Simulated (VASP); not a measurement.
## Geometry relaxation of WS2 (part 3 of 3)

Continued. System: WS2 (R3m, 3 atoms in the cell). Method: Kohn-Sham DFT of a periodic cell, PBEsol with D3(BJ), VASP PAW PBE potentials, hard (VASP 6.6.1); cutoff 900 eV, 12×12×12 k-mesh, Gaussian smearing of 0.02 eV. The structure derives from an entry of the Crystallography Open Database. The run did not end well.

Geometry of the input (Å; fractional positions):
```
1.5790  0.9116  6.1633
-1.5790  0.9116  6.1633
0.0000  -1.8233  6.1633
W  0.0000  0.0000  0.0000
S  0.2497  0.2497  0.2497
S  0.4190  0.4190  0.4190
```

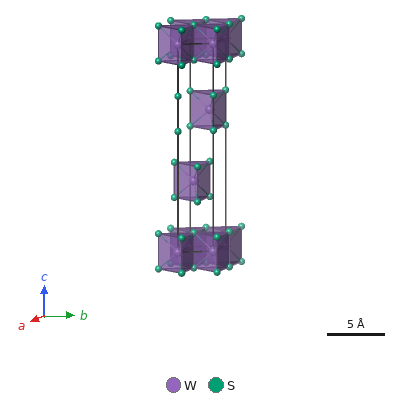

The structure as given in the input (polyhedral view of the cell 3 times as large as that of the calculation, set on its symmetry axes, seen slightly off an axis; polyhedra are completed across the faces of the cell).

## Parts of OUTCAR, continued
```
--------------------------------------- Ionic step        3  -------------------------------------------

 number of electron      26.0000000 magnetization

------------------------ aborting loop because EDIFF is reached ----------------------------------------

 Edisp (eV)   -1.18203

 E8    (eV) :    -0.7661

  FORCE on cell =-STRESS in cart. coord.  units (eV):
  Direction    XX          YY          ZZ          XY          YZ          ZX
  --------------------------------------------------------------------------------------
  -------------------------------------------------------------------------------------
  Total      -0.06517    -0.06517     0.25686     0.00000     0.00000     0.00000
  in kB      -2.00858    -2.00858     7.91654     0.00000     0.00000     0.00000
  external pressure =        1.30 kB  Pullay stress =        0.00 kB

 VOLUME and BASIS-vectors are now :
 -----------------------------------------------------------------------------
  energy-cutoff  :      900.00
  volume of cell :       51.98
      direct lattice vectors                 reciprocal lattice vectors
     1.565594266  0.903896276  6.122396126     0.319367547  0.184386939  0.054444914
    -1.565594266  0.903896276  6.122396126    -0.319367547  0.184386939  0.054444914
     0.000000000 -1.807792542  6.122396126     0.000000000 -0.368773878  0.054444915

 POSITION                                       TOTAL-FORCE (eV/Angst)
 -----------------------------------------------------------------------------------
      0.00000      0.00000      0.01068         0.000000      0.000000      0.080611
      0.00000      0.00000      4.58117        -0.000000     -0.000000     -0.439306
      0.00000      0.00000      7.69029         0.000000      0.000000      0.358695
 -----------------------------------------------------------------------------------
    total drift:                               -0.000000      0.000000     -0.000190

  FREE ENERGIE OF THE ION-ELECTRON SYSTEM (eV)
  ---------------------------------------------------
  free  energy   TOTEN  =       -26.4235378084 eV

  energy  without entropy=      -26.4235378084  energy(sigma->0) =      -26.42353781

[... ionic steps 4 to 8 ...]

--------------------------------------- Ionic step        9  -------------------------------------------

 number of electron      26.0000000 magnetization

------------------------ aborting loop because EDIFF is reached ----------------------------------------

 Edisp (eV)   -1.24673

 E8    (eV) :    -0.8089

  FORCE on cell =-STRESS in cart. coord.  units (eV):
  Direction    XX          YY          ZZ          XY          YZ          ZX
  --------------------------------------------------------------------------------------
  -------------------------------------------------------------------------------------
  Total       0.18289     0.18289    -0.17811     0.00000    -0.00000     0.00000
  in kB       5.91774     5.91774    -5.76292     0.00000    -0.00000     0.00000
  external pressure =        2.02 kB  Pullay stress =        0.00 kB

 VOLUME and BASIS-vectors are now :
 -----------------------------------------------------------------------------
  energy-cutoff  :      900.00
  volume of cell :       49.52
      direct lattice vectors                 reciprocal lattice vectors
     1.557635791  0.899301448  5.891522411     0.320999301  0.185329032  0.056578471
    -1.557635791  0.899301448  5.891522411    -0.320999301  0.185329032  0.056578471
     0.000000000 -1.798602886  5.891522411     0.000000000 -0.370658065  0.056578472

 POSITION                                       TOTAL-FORCE (eV/Angst)
 -----------------------------------------------------------------------------------
      0.00000      0.00000      0.00943         0.000000      0.000000      0.097408
      0.00000      0.00000      4.33085        -0.000000     -0.000000     -0.048454
      0.00000      0.00000      7.47870        -0.000000     -0.000000     -0.048954
 -----------------------------------------------------------------------------------
    total drift:                               -0.000000      0.000000      0.000112

  FREE ENERGIE OF THE ION-ELECTRON SYSTEM (eV)
  ---------------------------------------------------
  free  energy   TOTEN  =       -26.4552443349 eV

  energy  without entropy=      -26.4552443349  energy(sigma->0) =      -26.45524433

--------------------------------------- Ionic step       10  -------------------------------------------

 number of electron      26.0000000 magnetization

------------------------ aborting loop because EDIFF is reached ----------------------------------------

 Edisp (eV)   -1.28938

 E8    (eV) :    -0.8373

  FORCE on cell =-STRESS in cart. coord.  units (eV):
  Direction    XX          YY          ZZ          XY          YZ          ZX
  --------------------------------------------------------------------------------------
  -------------------------------------------------------------------------------------
  Total      -0.16916    -0.16916     0.79591     0.00000     0.00000     0.00000
  in kB      -5.64334    -5.64334    26.55225     0.00000     0.00000     0.00000
  external pressure =        5.09 kB  Pullay stress =        0.00 kB

 VOLUME and BASIS-vectors are now :
 -----------------------------------------------------------------------------
  energy-cutoff  :      900.00
  volume of cell :       48.03
      direct lattice vectors                 reciprocal lattice vectors
     1.566672080  0.904518551  5.648420768     0.319147834  0.184260087  0.059013545
    -1.566672080  0.904518551  5.648420768    -0.319147834  0.184260087  0.059013545
     0.000000000 -1.809037094  5.648420768     0.000000000 -0.368520175  0.059013545

 POSITION                                       TOTAL-FORCE (eV/Angst)
 -----------------------------------------------------------------------------------
      0.00000      0.00000      0.01264        -0.000000     -0.000000     -0.119558
      0.00000      0.00000      4.09656         0.000000      0.000000      0.166958
      0.00000      0.00000      7.22209        -0.000000     -0.000000     -0.047400
 -----------------------------------------------------------------------------------
    total drift:                                0.000000      0.000000     -0.000069

  FREE ENERGIE OF THE ION-ELECTRON SYSTEM (eV)
  ---------------------------------------------------
  free  energy   TOTEN  =       -26.4384224499 eV

  energy  without entropy=      -26.4384224499  energy(sigma->0) =      -26.43842245

--------------------------------------- Ionic step       11  -------------------------------------------

 number of electron      26.0000000 magnetization

 Free energy of the ion-electron system (eV)
  ---------------------------------------------------
  ext. energy  EPLUGINS =         0.00000000
  ---------------------------------------------------
  free energy    TOTEN  =       -25.20233971 eV

  energy without entropy =      -25.20233971  energy(sigma->0) =      -25.20233971

 E-fermi :   9.3074     XC(G=0): -11.6885     alpha+bet :-14.6105

 val. band max:        9.0847521241   @ k =   0.5000   0.5000   0.5000
 cond. band min:       9.7983151268   @ k =  -0.1667   0.1667   0.0000
 fundamental gap:      0.7135630026
 Fermi energy:         9.3074375627

 k-point     1 :       0.0000    0.0000    0.0000
  band No.  band energies     occupation
      1     -65.6398      2.00000
      2     -29.9489      2.00000
      3     -29.7191      2.00000
      4     -29.7191      2.00000
      5      -7.0747      2.00000
      6      -4.7520      2.00000
      7       0.7159      2.00000
      8       5.3871      2.00000
      9       5.3871      2.00000
     10       6.6348      2.00000
     11       6.6348      2.00000
     12       7.4131      2.00000
     13       7.8263      2.00000
     14      11.1188      0.00000
     15      11.1188      0.00000
     16      11.5494      0.00000
     17      11.5494      0.00000

 k-point     2 :       0.0833    0.0000    0.0000
  band No.  band energies     occupation
      1     -65.6382      2.00000
      2     -29.9436      2.00000
      3     -29.7480      2.00000
      4     -29.7258      2.00000
      5      -6.9470      2.00000
      6      -4.7213      2.00000
      7       0.8743      2.00000
      8       5.0703      2.00000
      9       5.5134      2.00000
     10       6.2118      2.00000
     11       6.4317      2.00000
     12       7.4047      2.00000
     13       7.9190      2.00000
     14      11.0449      0.00000
     15      11.2136      0.00000
     16      11.2992      0.00000
     17      11.4873      0.00000

 k-point     3 :       0.1667   -0.0000   -0.0000
  band No.  band energies     occupation
      1     -65.6341      2.00000
      2     -29.9293      2.00000
      3     -29.8260      2.00000
      4     -29.7438      2.00000
      5      -6.5812      2.00000
      6      -4.6325      2.00000
      7       1.3053      2.00000
      8       4.3338      2.00000
      9       5.3863      2.00000
     10       5.8568      2.00000
     11       5.9712      2.00000
     12       7.3505      2.00000
     13       7.6820      2.00000
     14      10.4376      0.00000
     15      11.2022      0.00000
     16      11.4171      0.00000
     17      11.8408      0.00000

 k-point     4 :       0.2500   -0.0000    0.0000
  band No.  band energies     occupation
      1     -65.6284      2.00000
      2     -29.9310      2.00000
      3     -29.9095      2.00000
      4     -29.7684      2.00000
      5      -6.0296      2.00000
      6      -4.4985      2.00000
      7       1.8186      2.00000
      8       3.5508      2.00000
      9       4.5146      2.00000
     10       5.4483      2.00000
     11       6.3521      2.00000
     12       7.0057      2.00000
     13       7.2076      2.00000
     14      10.2128      0.00000
     15      11.0450      0.00000
     16      11.9479      0.00000
     17      12.2652      0.00000

 k-point     5 :       0.3333   -0.0000    0.0000
  band No.  band energies     occupation
      1     -65.6227      2.00000
      2     -30.0342      2.00000
      3     -29.8898      2.00000
      4     -29.7929      2.00000
      5      -5.3878      2.00000
      6      -4.3485      2.00000
      7       1.8942      2.00000
      8       3.1111      2.00000
      9       3.8160      2.00000
     10       5.0236      2.00000
     11       6.5390      2.00000
     12       6.8220      2.00000
     13       6.9135      2.00000
     14      10.5636      0.00000
     15      11.0703      0.00000
     16      12.3797      0.00000
     17      12.5101      0.00000

 [... the levels of 18 k-points are left out ...]

 k-point    24 :      -0.4167    0.1667   -0.0000
  band No.  band energies     occupation
      1     -65.6157      2.00000
      2     -30.1017      2.00000
      3     -29.8828      2.00000
      4     -29.8653      2.00000
      5      -4.3861      2.00000
      6      -4.1327      2.00000
      7       1.6866      2.00000
      8       2.4604      2.00000
      9       3.4378      2.00000
     10       4.6946      2.00000
     11       5.5503      2.00000
     12       6.0910      2.00000
     13       7.7018      2.00000
     14      10.9207      0.00000
     15      11.6596      0.00000
     16      11.8887      0.00000
     17      13.2837      0.00000

 [... further k-points ...]

------------------------ aborting loop because EDIFF is reached ----------------------------------------

 Edisp (eV)   -1.25390

 E8    (eV) :    -0.8137

  FORCE on cell =-STRESS in cart. coord.  units (eV):
  Direction    XX          YY          ZZ          XY          YZ          ZX
  --------------------------------------------------------------------------------------
  -------------------------------------------------------------------------------------
  Total       0.15871     0.15871     0.07600     0.00000     0.00000     0.00000
  in kB       5.16206     5.16206     2.47195     0.00000     0.00000     0.00000
  external pressure =        4.27 kB  Pullay stress =        0.00 kB

 VOLUME and BASIS-vectors are now :
 -----------------------------------------------------------------------------
  energy-cutoff  :      900.00
  volume of cell :       49.26
      direct lattice vectors                 reciprocal lattice vectors
     1.559205535  0.900207740  5.849291884     0.320676132  0.185142451  0.056986955
    -1.559205535  0.900207740  5.849291884    -0.320676132  0.185142451  0.056986955
     0.000000000 -1.800415470  5.849291884     0.000000000 -0.370284902  0.056986955

 POSITION                                       TOTAL-FORCE (eV/Angst)
 -----------------------------------------------------------------------------------
      0.00000      0.00000      0.00987         0.000000      0.000000      0.067322
      0.00000      0.00000      4.29186        -0.000000     -0.000000     -0.059135
      0.00000      0.00000      7.43253        -0.000000     -0.000000     -0.008187
 -----------------------------------------------------------------------------------
    total drift:                                0.000000      0.000000      0.000102

  FREE ENERGIE OF THE ION-ELECTRON SYSTEM (eV)
  ---------------------------------------------------
  free  energy   TOTEN  =       -26.4562354216 eV

  energy  without entropy=      -26.4562354216  energy(sigma->0) =      -26.45623542
```

## What the run reported

```json
{"quantity": "outcome", "value": "stopped at the time limit"}
{"quantity": "space group (tolerance 0.01 Å)", "value": "R3m (160)"}
{"quantity": "wall time", "value": "3.4 h"}
```

The run was cut off by its time limit, so the output is incomplete.

Hardware: one MPI rank of Intel Xeon Platinum 8259CL (Skylake/Cascade Lake). The host was shared with other jobs.
